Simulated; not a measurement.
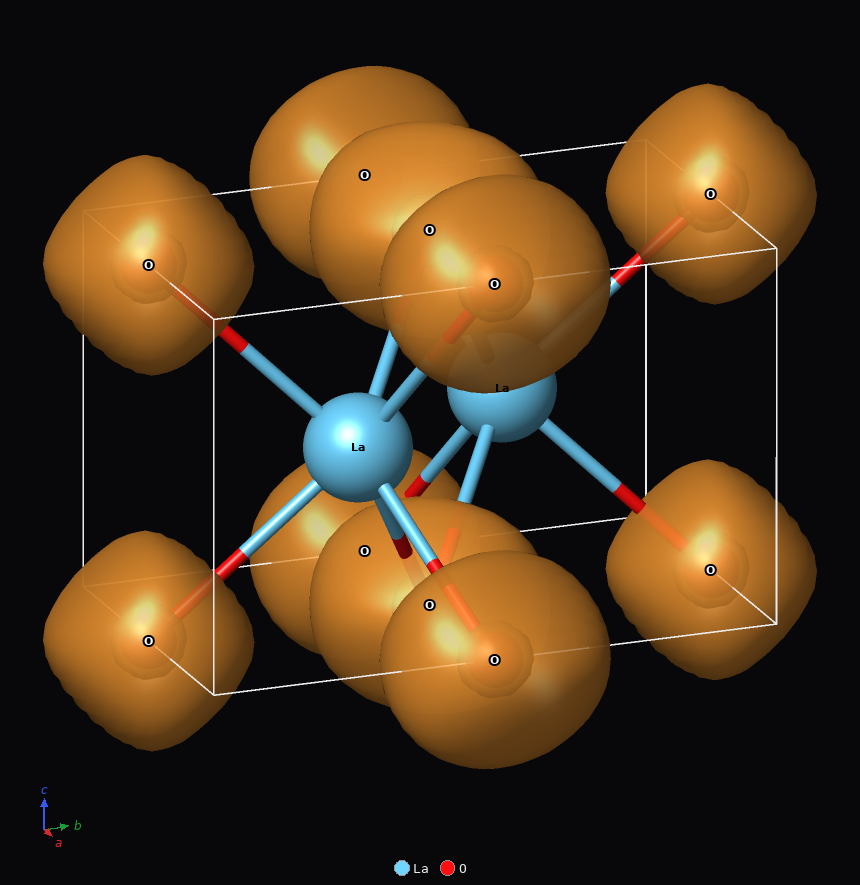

The picture shows: La2O3. Isosurface of the electron localisation function at 0.65 (orange), seen slightly off an axis. Only the valence region is drawn (cores and ρ < 0.01 e/Å³ removed). Sticks mark near contacts.

Space group P6/mmm (the run itself found P-62m); a cell that goes back to a database of computed crystals (as listed there, or changed since), not necessarily the ambient phase.

Computed with Kohn-Sham DFT of a periodic cell, PBEsol, built-in PAW.

Core electrons are frozen (PAW), and the valence fields are smoothed inside the atomic spheres.

The calculation's input:

```
crystal:
  lattice:
    - [6.2667802772, 0.0, 0.0]
    - [-3.1333901386, 5.42719092, 0.0]
    - [0.0, 0.0, 3.299766]
  atoms:
    - { symbol: La, position: [0.6666666667, 0.3333333333, 0.5] }
    - { symbol: La, position: [0.3333333333, 0.6666666667, 0.5] }
    - { symbol: O, position: [0.50801399, 0.0, 0.0] }
    - { symbol: O, position: [0.0, 0.50801399, 0.0] }
    - { symbol: O, position: [0.49198601, 0.49198601, 0.0] }
hamiltonian:
  xc: pbesol
  pseudopotentials: { kind: paw }
kpoints:
  mp_grid: { grid: [4, 4, 6] }
scf:
  occupations: { method: fermi_dirac, width: 0.05 }
output:
  forces: true
  stress: true
  eigenvalues: true
  write_density: true
  write_potential: true
  elf: true
  volumetric_format: npy
relax:
  f_tol: 0.01
  max_steps: 40
  cell: { stress_tol: 0.05 }
```

Launched as:

```sh
dft run input.yaml --threads 2 --pin off --max-ram 5632MiB --backend cpu --events-out ev --progress --plain --runs-dir out
```

Below, planes, directions and counts refer to the conventional cell (a = 6.30 Å, b = 6.30 Å, c = 3.25 Å, α = 90.00°, β = 90.00°, γ = 120.00°).

The fields are those of the relaxed geometry.

Question: Describe the localisation domains.

Answer: At this value the surface marks out three regions wrapped around O (the valence shell of each), counted in one cell of 5 atoms. Any copies at cell faces, edges or corners count once. Along the contacts the grid gives the following. La–O (2.44 Å): the ELF is about 0.25 at the midpoint; a largely ionic contact.

Timing: the PBEsol cell relaxation behind this (5 atoms in its input) took 33 s of wall time on 2 threads of Intel Xeon at 2.7 GHz, with a peak memory of 0.42 GiB. The host was shared with other jobs. The program was a development build.
